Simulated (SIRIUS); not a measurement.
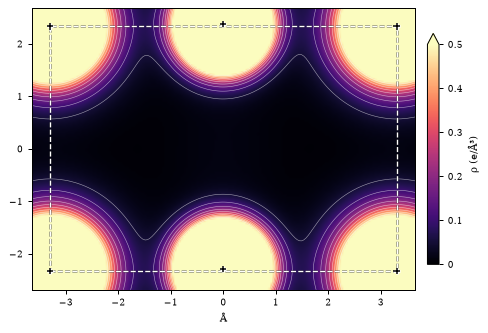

The electron density on a plane through atoms (crosses mark nuclei in the plane).

These are results of SIRIUS, Kohn-Sham DFT of a periodic cell, PBE, all-electron FP-LAPW, not measurements.

Candidates:
A. WC, a = 2.91 Å, b = 2.91 Å, c = 2.84 Å, α = 90.00°, β = 90.00°, γ = 120.00°. Space group P-6m2.
B. KBr, a = 6.60 Å, b = 6.60 Å, c = 4.67 Å, α = 90.00°, β = 135.00°, γ = 90.00°. Space group P1.
C. Al, a = 2.69 Å, b = 2.75 Å, c = 2.79 Å, α = 107.06°, β = 109.66°, γ = 110.27°. Space group P-1; a cell that goes back to a database of computed crystals (as listed there, or changed since), not necessarily the ambient phase.

### Which system is this?

Candidate B: KBr on the (100) plane of the standardised cell, which holds Br and K. K–Br (3.29 Å): ρ at the midpoint is about 0.09 e/Å³.

Run times: 3 timed runs behind this (PBE single point) took 43 s to 3.8 min of wall time each, on one thread of Arm Neoverse V2. The hosts were shared with other jobs.
